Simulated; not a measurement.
```
Al Fe
1.0
     5.60440    0.00000    0.00000
     0.00000    5.60440    0.00000
     0.00000    0.00000    5.60440
Al Fe
4 12
Direct
  0.00000 0.00000 0.00000
  0.50000 0.50000 0.00000
  0.50000 0.00000 0.50000
  0.00000 0.50000 0.50000
  0.50000 0.00000 0.00000
  0.00000 0.50000 0.00000
  0.00000 0.00000 0.50000
  0.50000 0.50000 0.50000
  0.25000 0.25000 0.25000
  0.75000 0.75000 0.25000
  0.75000 0.25000 0.75000
  0.25000 0.75000 0.75000
  0.75000 0.25000 0.25000
  0.25000 0.75000 0.25000
  0.25000 0.25000 0.75000
  0.75000 0.75000 0.75000
```

Space group Fm-3m; a structure from a database of computed crystals, not necessarily the ambient phase; changed on purpose from its base cell (volume × 0.97); computed pressure about 6 GPa in this cell; spin-polarised.

Computed with an electronic-structure code, DFT PBEsol, scalar-relativistic, plane waves, PAW.

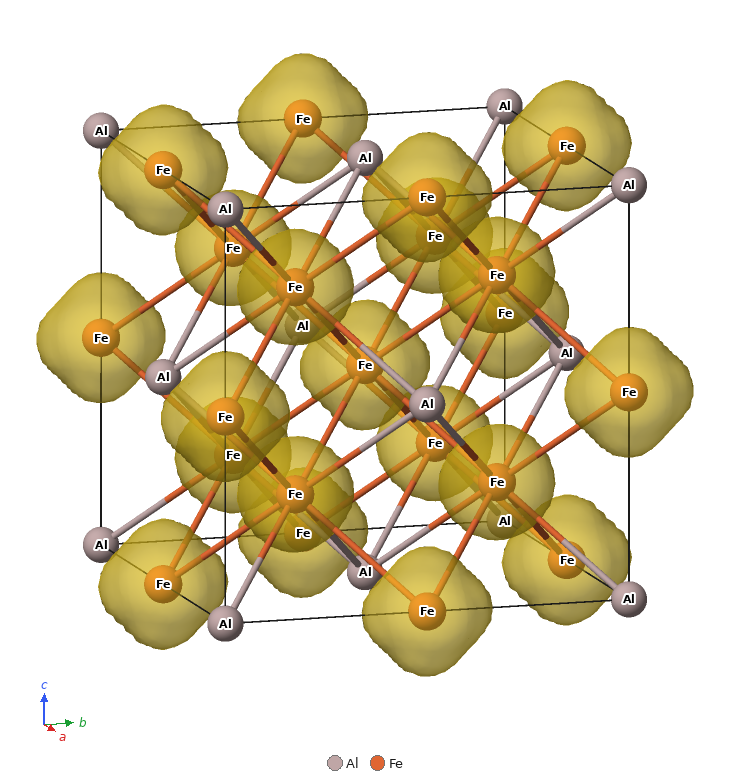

AlFe₃. Isosurface of the spin density at +0.2 e/Å³ (yellow), seen slightly off an axis. Sticks mark near contacts.

In a PAW calculation such maps are meaningful between the atoms, not at the nuclei.

Where is the spin, and how is it ordered?

The largest spin moments sit on Fe: +2.3 μB (×4) and +1.7 μB (×8) in one cell of 16 atoms, with smaller moments on other sites: Al (up to −0.06 μB): parallel main moments (a ferromagnetic arrangement) in this solution. The cell of the calculation (4 atoms) carries 5.5 μB of net spin moment.

Time and hardware: a run of the PBEsol single point behind this (4 atoms in its input) took 53 s (wall time) on one thread of AMD EPYC (Zen 3), with a peak memory of 0.52 GiB. The command was `dft run input.yaml --threads 1 --pin off --max-ram 2560MiB --backend cpu --events-out ev --progress --plain --runs-dir out`. The host was shared, and the program was a development build.
